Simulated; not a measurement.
Geometry relaxation, with input and output: TiO

The run: geometry relaxation of TiO (Amm2, 6 atoms in the cell). Method and program: DFT PBE+U, scalar-relativistic, plane waves, PAW, Ueff = 4 eV on Ti d.

The structure derives from a Materials Project entry. The run did not end well. It belongs to a series of runs on one base structure; here: uniaxial strain along a, b, c and atoms relaxed: +2.0 %. Figures and captions count atoms from 1; the log counts them from 0 in places.

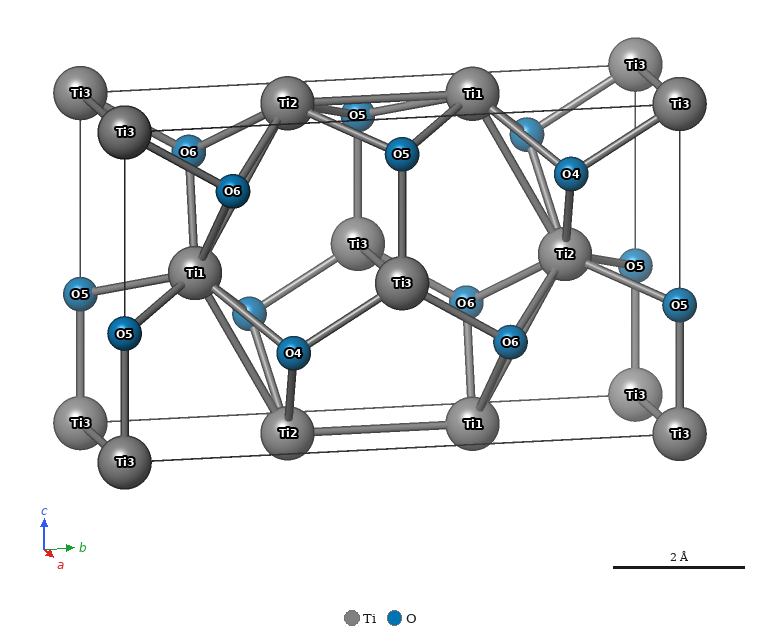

Fig. 1: The input geometry (ball-and-stick view of the cell 2 times as large as that of the calculation, set on its symmetry axes, seen slightly off an axis; atoms are numbered from 1 in the order of the input).

## Input
```yaml
crystal:
  lattice:
    - [5.1657941319, 0.0, 0.0]
    - [-2.582897066, 4.3640592198, 0.0]
    - [0.0, 0.0, 2.895909925]
  atoms:
    - { symbol: Ti, position: [0.6666666667, 0.3333333333, 0.5] }
    - { symbol: Ti, position: [0.3333333333, 0.6666666667, 0.5] }
    - { symbol: Ti, position: [0.0, 0.0, 0.0] }
    - { symbol: O, position: [0.6093461022, 0.6093461022, 0.0] }
    - { symbol: O, position: [0.3906538978, 0.0, 0.0] }
    - { symbol: O, position: [0.0, 0.3906538978, 0.0] }
basis:
  ecutwfc: 420
kpoints:
  mp_grid: { grid: [12, 12, 12] }
hamiltonian:
  xc: pbe
  hubbard: { sites: [{ species: Ti, l: d, u_eff: 4.0 }] }
scf:
  occupations: { method: gaussian, width: 0.1 }
output:
  forces: true
  stress: true
  eigenvalues: true
relax:
  adjacent_minimum: "off"
  f_tol: 0.008
  max_steps: 40
  cell: { stress_tol: 0.015, fix: [a, angles] }
```

Launched with:
```bash
dft run input.yaml --threads 1 --pin off --max-ram 2560MiB --backend cpu --events-out ev --progress --plain --runs-dir out
```

## The program's output
```
Warning: crystal.symmetry: narrowed to the stabiliser of the fixed cell quantities (relax.cell.fix) — unitary ops 4 → 2. The narrowing is safe, since a smaller group never makes results wrong: the run goes on under it, on as many k-points as the starting group would need, or more. Excluded: 2 operations that would move a fixed cell quantity at a test strain (relax.cell.fix fixes a, alpha, beta, gamma). The cell can leave their symmetry as it relaxes.
Ti: projections on atomic orbitals take those of the free atom [Ne] 3s2 3p6 3d2 4s2, of charge +0.00 (hamiltonian.pseudopotentials.projection_atoms); the dataset's partial waves leave at most 4.1e-7 of an orbital's norm unspanned inside its sphere
O: projections on atomic orbitals take those of the free atom [He] 2s2 2p4, of charge +0.00 (hamiltonian.pseudopotentials.projection_atoms); the dataset's partial waves leave at most 1.9e-8 of an orbital's norm unspanned inside its sphere
Engine: dft, x86_64-unknown-linux-gnu
Pseudopotentials: kind: paw
Pseudopotential: Ti, paw, valence charge 12, recommended cutoff 420 eV (normal), Ti.paw
Pseudopotential: O, paw, valence charge 6, recommended cutoff 420 eV (normal), O.paw
Functional definition: PBE
  parameter kappa = 0.804
  parameter beta = 0.06672455060314922
  exchange = pbe_x(kappa = kappa, mu = beta*pi^2/3)
  correlation = pbe_c(beta = beta)
Crystal: 6 atoms, lattice volume = 65.285 Å³
Basis set: ecut = 420 eV, 1279 PW (Γ), exchange–correlation on 72×72×40 points (8 copies of the dense FFT grid, shifted against one another)
Bands: 33, of which v1, the nominal top of the filled ones, is band 27 counted from 1 (26 counted from 0)
Symmetry: 2 space group operations
k-points: 518 of 1728 (time reversal used)
Non-local potential: Ti, projectors of the file, l = 0: 3, l = 1: 2, l = 2: 3, l = 3: 1
Non-local potential: O, projectors of the file, l = 0: 2, l = 1: 2, l = 2: 1
PAW form: soft (Blöchl's): semilocal exchange-correlation on the pseudo side does not see the compensation charge
PAW one-centre angular grid: Ti, 590 points (default); XC on 64 Gauss nodes
PAW one-centre angular grid: O, 110 points (default); XC on 64 Gauss nodes
Initial density: superposition of atomic densities (chi_scale 0.1, normalization cell, long waves of neutral atoms under a Hubbard term (reshape's long-wave potential 0.02 eV rms, cloud 2.26 Å wide))
Initial wavefunctions: pseudopotential atomic-orbital guess
Functional: x = pbe(κ = 0.804, μ = 0.2195149727645171), c = pbe(β = 0.06672455060314922)
SCF iter   1: F=—  HF=-9197.570716 eV  |F-HF|=—  |Δ(HF+E_count)|=         —  Δρ=8.43e-2  dr2=8.51e0  ethr=3.10e-3  ⟨swp⟩=4.6  Hψ=65623  notcnv=0
preconditioner: auto → Kerker (q_TF=auto, 2.643 Å⁻¹)  [metal: Δε(μ)=0.007 eV  Ē_g=9.325 eV  σ=0.100 eV  W_gap=0.04  n_scr=26 (ndim 8)  ℏωp=25.2 eV  f_vac=0.000  D(μ)=0.80/eV (n_scr^D=6)]
SCF iter   2: F=—  HF=-9197.648767 eV  |F-HF|=—  |Δ(HF+E_count)|=   7.81e-2  Δρ=5.84e-2  dr2=2.39e0  ethr=3.10e-3  ⟨swp⟩=2.8  Hψ=37833  notcnv=0  defer=559
SCF iter   3: F=—  HF=-9197.600100 eV  |F-HF|=—  |Δ(HF+E_count)|=   4.87e-2  Δρ=2.26e-2  dr2=2.89e-1  ethr=3.10e-3  ⟨swp⟩=2.7  Hψ=29455  notcnv=0  defer=610
SCF iter   4: F=—  HF=-9197.774137 eV  |F-HF|=—  |Δ(HF+E_count)|=   1.74e-1  Δρ=1.41e-2  dr2=1.16e-1  ethr=5.35e-4  ⟨swp⟩=3.1  Hψ=32684  notcnv=0  defer=595
SCF iter   5: F=—  HF=-9197.764113 eV  |F-HF|=—  |Δ(HF+E_count)|=   1.00e-2  Δρ=4.89e-3  dr2=1.09e-2  ethr=2.14e-4  ⟨swp⟩=2.5  Hψ=30159  notcnv=0  defer=631
SCF iter   6: F=—  HF=-9197.769433 eV  |F-HF|=—  |Δ(HF+E_count)|=   5.32e-3  Δρ=2.52e-3  dr2=5.27e-3  ethr=2.02e-5  ⟨swp⟩=2.2  Hψ=32269  notcnv=0  defer=639
SCF iter   7: F=—  HF=-9197.768771 eV  |F-HF|=—  |Δ(HF+E_count)|=   6.62e-4  Δρ=6.96e-4  dr2=3.91e-4  ethr=9.76e-6  ⟨swp⟩=2.0  Hψ=25230  notcnv=0  defer=627
SCF iter   8: F=—  HF=-9197.768734 eV  |F-HF|=—  |Δ(HF+E_count)|=   3.78e-5  Δρ=1.97e-4  dr2=2.02e-5  ethr=7.24e-7  ⟨swp⟩=2.0  Hψ=22458  notcnv=0  defer=627
SCF iter   9: F=—  HF=-9197.768746 eV  |F-HF|=—  |Δ(HF+E_count)|=   1.30e-5  Δρ=9.30e-5  dr2=6.71e-6  ethr=3.75e-8  ⟨swp⟩=2.2  Hψ=24853  notcnv=0  defer=627
SCF iter  10: F=—  HF=-9197.768747 eV  |F-HF|=—  |Δ(HF+E_count)|=   9.18e-7  Δρ=1.15e-4  dr2=1.37e-5  ethr=1.24e-8  ⟨swp⟩=2.1  Hψ=28049  notcnv=0  defer=627
SCF iter  11: F=—  HF=-9197.768746 eV  |F-HF|=—  |Δ(HF+E_count)|=   9.35e-7  Δρ=2.77e-5  dr2=5.09e-7  ethr=1.24e-8  ⟨swp⟩=2.0  Hψ=18502  notcnv=0  defer=627
SCF iter  12: F=—  HF=-9197.768746 eV  |F-HF|=—  |Δ(HF+E_count)|=   1.24e-8  Δρ=1.23e-5  dr2=1.14e-7  ethr=1.85e-10  ⟨swp⟩=11.3  Hψ=71408  notcnv=0
SCF iter  13: F=-9197.768746 eV  HF=-9197.768746 eV  |F-HF|=4.21e-8  |Δ(HF+E_count)|=   1.24e-9  Δρ=8.94e-6  dr2=5.24e-8  ethr=1.85e-10  ⟨swp⟩=4.9  Hψ=60323  notcnv=0
SCF 1 converged in 13 iterations: F = -9197.768746 eV  dr2 = 5.24e-8
  greatest PAW one-centre occupation: 0.999 electrons in one spin orbital (limit 2), on the Ti atom at site 2 (counted from 0), in its partial waves of l = 0
relax step   1: F+E_penalty+E_count = -9197.76874645 eV  Δ(F+E_penalty+E_count) = +0.000e0 eV  max|allowed force component| = 2.223e-1 eV/Å  Δτ_max = 0.0000 Å  P = -1.839 GPa  Ω = 65.285 Å³  fix = [a, alpha, beta, gamma]  reactions: a -5.622 GPa; gamma -0.020 GPa/rad  (13 SCF iters, dr2 threshold 1.00e-7 eV, accepted)
Crystal: 6 atoms, lattice volume = 65.228 Å³
Initial density: handed on by an earlier stage of this run
Initial wavefunctions: those handed on with the density
iter 1 solved again at ethr=1.05e-6 eV; its pass at ethr=3.10e-3 eV (dr2=5.65e-4 eV) is discarded
SCF iter   1: F=—  HF=-9197.771065 eV  |F-HF|=—  |Δ(HF+E_count)|=         —  Δρ=7.82e-4  dr2=5.49e-4  ethr=1.05e-6  ⟨swp⟩=2.8  Hψ=81803  notcnv=0
preconditioner: auto → Kerker (q_TF=auto, 2.644 Å⁻¹)  [metal: Δε(μ)=0.025 eV  Ē_g=9.719 eV  σ=0.100 eV  W_gap=0.14  n_scr=26 (ndim 8)  ℏωp=25.2 eV  f_vac=0.000  D(μ)=0.80/eV (n_scr^D=6)]
SCF iter   2: F=—  HF=-9197.771032 eV  |F-HF|=—  |Δ(HF+E_count)|=   3.27e-5  Δρ=4.49e-4  dr2=1.86e-4  ethr=1.02e-6  ⟨swp⟩=2.0  Hψ=18788  notcnv=0
SCF iter   3: F=—  HF=-9197.771024 eV  |F-HF|=—  |Δ(HF+E_count)|=   7.76e-6  Δρ=2.89e-4  dr2=9.70e-5  ethr=3.45e-7  ⟨swp⟩=2.0  Hψ=20006  notcnv=0
SCF iter   4: F=—  HF=-9197.771021 eV  |F-HF|=—  |Δ(HF+E_count)|=   3.68e-6  Δρ=1.24e-4  dr2=1.11e-5  ethr=1.80e-7  ⟨swp⟩=2.0  Hψ=23194  notcnv=0
SCF iter   5: F=—  HF=-9197.771021 eV  |F-HF|=—  |Δ(HF+E_count)|=   1.11e-7  Δρ=6.30e-5  dr2=1.80e-6  ethr=2.06e-8  ⟨swp⟩=2.0  Hψ=23858  notcnv=0
SCF iter   6: F=-9197.771021 eV  HF=-9197.771021 eV  |F-HF|=2.43e-7  |Δ(HF+E_count)|=   1.99e-7  Δρ=2.26e-5  dr2=4.01e-7  ethr=1.11e-9  ⟨swp⟩=7.4  Hψ=70534  notcnv=0
SCF 2 converged in 6 iterations: F = -9197.771021 eV  dr2 = 4.01e-7
relax step   2: F+E_penalty+E_count = -9197.77102080 eV  Δ(F+E_penalty+E_count) = -2.274e-3 eV  max|allowed force component| = 1.383e-1 eV/Å  Δτ_max = 0.0060 Å  P = -1.637 GPa  Ω = 65.228 Å³  energy of the carried Pulay correction = +1.988e-4 eV  fix = [a, alpha, beta, gamma]  reactions: a -5.263 GPa; gamma -0.016 GPa/rad  (6 SCF iters, dr2 threshold 6.00e-7 eV, accepted)
Crystal: 6 atoms, lattice volume = 65.312 Å³
iter 1 solved again at ethr=2.52e-6 eV; its pass at ethr=3.10e-3 eV (dr2=1.36e-3 eV) is discarded
SCF iter   1: F=—  HF=-9197.771982 eV  |F-HF|=—  |Δ(HF+E_count)|=         —  Δρ=1.29e-3  dr2=1.39e-3  ethr=2.52e-6  ⟨swp⟩=2.1  Hψ=76165  notcnv=0
preconditioner: auto → Kerker (q_TF=auto, 2.643 Å⁻¹)  [metal: Δε(μ)=0.024 eV  Ē_g=9.711 eV  σ=0.100 eV  W_gap=0.13  n_scr=26 (ndim 8)  ℏωp=25.2 eV  f_vac=0.000  D(μ)=0.81/eV (n_scr^D=6)]
SCF iter   2: F=—  HF=-9197.771980 eV  |F-HF|=—  |Δ(HF+E_count)|=   2.50e-6  Δρ=7.31e-4  dr2=2.75e-4  ethr=2.52e-6  ⟨swp⟩=2.2  Hψ=21514  notcnv=0
SCF iter   3: F=—  HF=-9197.772005 eV  |F-HF|=—  |Δ(HF+E_count)|=   2.57e-5  Δρ=4.35e-4  dr2=1.13e-4  ethr=5.10e-7  ⟨swp⟩=2.0  Hψ=20280  notcnv=0
SCF iter   4: F=—  HF=-9197.772056 eV  |F-HF|=—  |Δ(HF+E_count)|=   5.07e-5  Δρ=2.05e-4  dr2=1.86e-5  ethr=2.09e-7  ⟨swp⟩=2.0  Hψ=22702  notcnv=0
SCF iter   5: F=—  HF=-9197.772065 eV  |F-HF|=—  |Δ(HF+E_count)|=   9.07e-6  Δρ=9.38e-5  dr2=3.49e-6  ethr=3.44e-8  ⟨swp⟩=2.0  Hψ=24744  notcnv=0
SCF iter   6: F=—  HF=-9197.772067 eV  |F-HF|=—  |Δ(HF+E_count)|=   2.18e-6  Δρ=4.32e-5  dr2=1.66e-6  ethr=6.46e-9  ⟨swp⟩=2.7  Hψ=31106  notcnv=0
SCF iter   7: F=—  HF=-9197.772067 eV  |F-HF|=—  |Δ(HF+E_count)|=   8.18e-8  Δρ=3.85e-5  dr2=1.44e-6  ethr=3.07e-9  ⟨swp⟩=2.2  Hψ=24264  notcnv=0
```

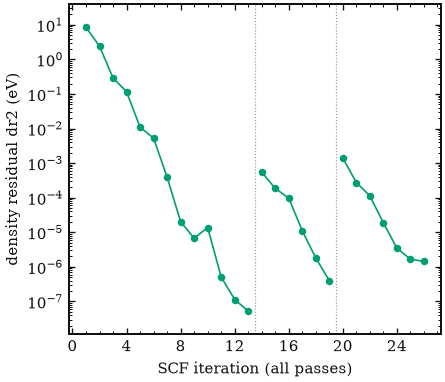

Fig. 2: Convergence of the self-consistent field: density residual dr2 against the SCF iteration. Dotted lines part the SCF passes that the log prints in full.

## Trajectory as extended XYZ (Å, eV, eV/Å), 2 frames, from step=1 to step=2
```
6
Lattice="5.1658 0.0000 0.0000 -2.5829 4.3641 0.0000 0.0000 0.0000 2.8959" Properties=species:S:1:pos:R:3:forces:R:3 step=1 energy=-9197.76875 pressure_GPa=-1.84
Ti    2.5829    1.4547    1.4480    0.0717   0.0163   0.0000
Ti    0.0000    2.9094    1.4480    0.0717  -0.0163   0.0000
Ti    0.0000    0.0000    0.0000    0.2223   0.0000   0.0000
O     1.5739    2.6592    0.0000   -0.0777   0.0350   0.0000
O     2.0180    0.0000    0.0000   -0.2102   0.0000   0.0000
O    -1.0090    1.7048    0.0000   -0.0777  -0.0350   0.0000
6
Lattice="5.1658 0.0014 0.0000 -2.5817 4.3593 0.0000 0.0000 0.0000 2.8961" Properties=species:S:1:pos:R:3:forces:R:3 step=2 energy=-9197.77102 pressure_GPa=-1.64
Ti    2.5840    1.4552    1.4481    0.0569   0.0001   0.0000
Ti    0.0012    2.9053    1.4481    0.0606   0.0006   0.0000
Ti    0.0060   -0.0002    0.0000    0.1306   0.0001   0.0000
O     1.5728    2.6600    0.0000   -0.0555   0.0173   0.0000
O     2.0146    0.0007    0.0000   -0.1382   0.0005   0.0000
O    -1.0104    1.7005    0.0000   -0.0542  -0.0187   0.0000
```

## What the run reported

| quantity | value |
| --- | --- |
| outcome | stopped at the time limit |
| space group (tolerance 0.01 Å) | Amm2 (38) |
| final cell | a = 5.166 Å, b = 5.066 Å, c = 2.896 Å, α = 90.00°, β = 90.00°, γ = 120.62° |
| hardware | 1 thread of Intel Xeon (Granite Rapids), 12 GiB of memory available, shared host |
| wall time | 4.3 min |
| peak memory | 1.8 GiB |

## What went wrong

The run was cut off by its time limit, so the output is incomplete.
